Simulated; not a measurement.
The structure in question:

```cif
data_structure
_symmetry_space_group_name_H-M 'C 2/m'
_symmetry_Int_Tables_number 12
_cell_length_a 11.8111
_cell_length_b 4.0886
_cell_length_c 4.2280
_cell_angle_alpha 90.000
_cell_angle_beta 110.808
_cell_angle_gamma 90.000
_cell_volume 190.86
loop_
_atom_site_label
_atom_site_type_symbol
_atom_site_symmetry_multiplicity
_atom_site_Wyckoff_symbol
_atom_site_fract_x
_atom_site_fract_y
_atom_site_fract_z
_atom_site_occupancy
In1 In 4 i 0.61792 0.50000 0.22520 1
Se1 Se 4 i 0.85235 0.50000 0.32746 1
```

Question: Characterise the structure given above.

Answer: The stoichiometry is InSe. Its lattice is base-centred monoclinic, its space group C2/m (No. 12). With Z = 4, the cell contains 4 In, 4 Se. Each In atom has five Se and one In (2.65 to 3.22 Å to Se, 2.76 Å to In) around it. Each Se atom is coordinated by five In in a distorted square pyramidal arrangement at 2.65 to 3.22 Å. The bonds build a three-dimensional framework.

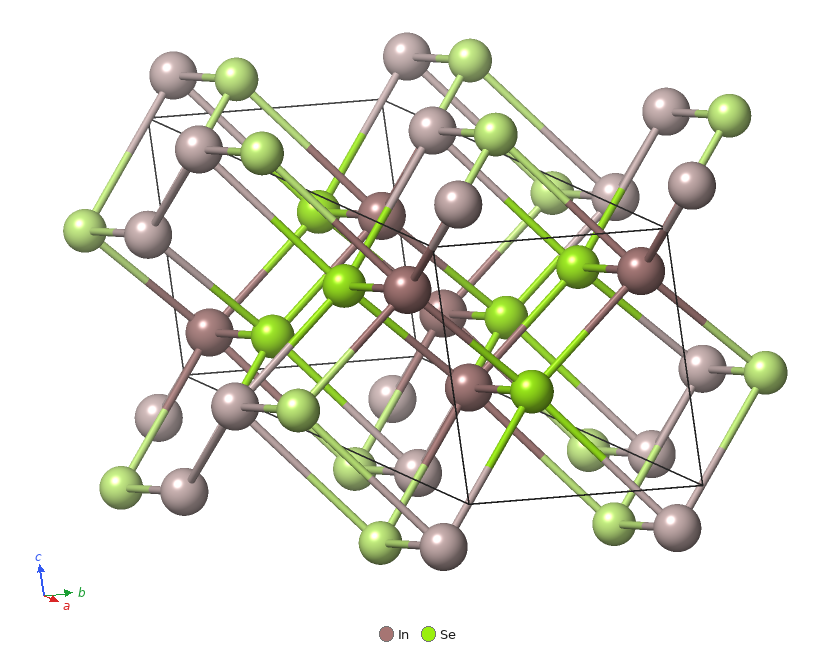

Structure drawing (ball-and-stick), viewed slightly off an axis. One conventional unit cell is outlined, and atoms on its boundary appear in each equivalent place. Atoms outside the box are added where they are bonded to one inside, in fainter colours.

The initial geometry was a structure as deposited in the Crystallography Open Database. Earlier steps of the study may have refined or changed the cell and positions. The program was used for an electronic-structure calculation on it.

Run time: the run behind this (4 atoms in its input, 2 SCF iterations) took 88 s on one thread of AMD EPYC 7R43 (Zen 3), with a peak memory of 0.85 GiB. The command was `dft run input.yaml --threads 1 --pin off --max-ram 2560MiB --backend cpu --events-out ev --progress --plain --runs-dir out`. The host was shared, and the program was a development build.
